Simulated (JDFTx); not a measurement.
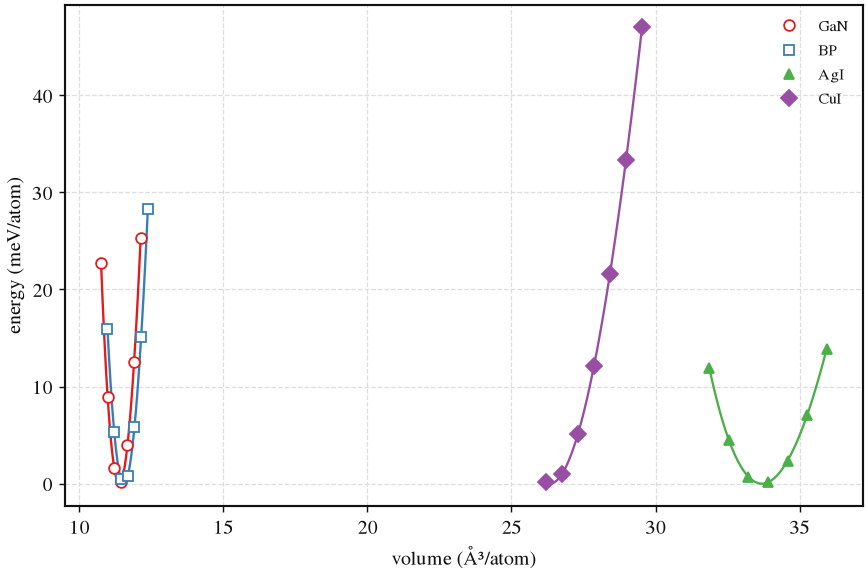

The figure shows the energy against volume, with one curve for each compound, for AgI, BP, CuI and GaN (all in space group F-43m (No. 216)).

How it was computed, with JDFTx 1.7.0 (patched build): plane-wave DFT, no spin polarisation; energies at scaled volumes of the given cell, shape and fractions fixed, counted from the fit's minimum, third-order Birch-Murnaghan fit. Level: PBEsol.

- occupations: Fermi–Dirac
- smearing width: 0.05 eV
- potentials: PseudoDojo SR PBEsol 0.4.1 standard

Settings that differ: GaN: density cutoff 9140 eV, wave cutoff 1140 eV, k mesh 10×10×10; BP: density cutoff 8270 eV, wave cutoff 1030 eV, k mesh 10×10×10; AgI: density cutoff 8930 eV, wave cutoff 1120 eV, k mesh 7×7×7; CuI: density cutoff 10000 eV, wave cutoff 1250 eV, k mesh 8×8×8.

Give the values behind the plot as a table.

GaN:
```csv
volume (Å³/atom),energy (meV/atom)
10.76,22.74
10.99,8.90
11.21,1.60
11.44,0.15
11.67,3.97
11.90,12.50
12.13,25.26
```

BP:
```csv
volume (Å³/atom),energy (meV/atom)
10.98,15.97
11.21,5.36
11.45,0.47
11.68,0.78
11.92,5.81
12.15,15.13
12.38,28.33
```

AgI:
```csv
volume (Å³/atom),energy (meV/atom)
31.87,11.88
32.55,4.48
33.22,0.71
33.90,0.13
34.58,2.36
35.26,7.04
35.94,13.87
```

CuI:
```csv
volume (Å³/atom),energy (meV/atom)
26.19,0.12
26.75,0.96
27.30,5.07
27.86,12.07
28.42,21.60
28.97,33.34
29.53,47.01
```
